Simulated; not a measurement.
The structure in question:

```
Al As
1.0
     4.00630    0.00000    0.00000
    -2.00315    3.46956    0.00000
     0.00000    0.00000    6.58643
Al As
2 2
Direct
  0.33333 0.66667 0.00082
  0.66667 0.33333 0.50082
  0.33333 0.66667 0.37518
  0.66667 0.33333 0.87518
```

Q: Before looking at a picture, describe the arrangement of atoms.

A: The solid is AlAs. The atoms follow space group P6_3mc (No. 186); the Bravais lattice is primitive hexagonal. It belongs to the family called wurtzite. Counting shared atoms by their share gives 2 Al, 2 As, or 4 atoms. The polyhedra are AlAs4 tetrahedra; they share corners. The neighbours of Al are four As in a tetrahedral arrangement at 2.46 to 2.47 Å. Each As atom has four Al in a tetrahedral arrangement at 2.46 to 2.47 Å around it. The bonds build a three-dimensional framework.

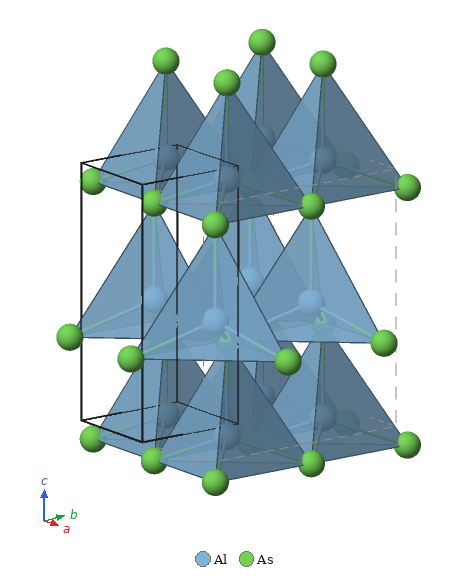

Crystal structure, polyhedral style, seen slightly off an axis. The drawing covers 2×2×1 cells, and the solid lines enclose one conventional unit cell. A few atoms beyond the faces are included.

The cell started as a structure listed in the Materials Project. Earlier steps of the study, as a rule a relaxation of our own, may have changed the cell and positions, so they can lie some per cent off the listed ones. A calculation with the program used it as input.

Cost: the PBE single point behind this (4 atoms in its input) needed 1.8 s of wall time on 4 threads of Arm Neoverse N1, with a peak memory of 0.34 GiB. Launch command: `dft run input.yaml --threads 4 --pin off --max-ram 4608MiB --backend cpu --events-out ev --progress --plain --runs-dir out`. The host was shared, and the program was a development build.
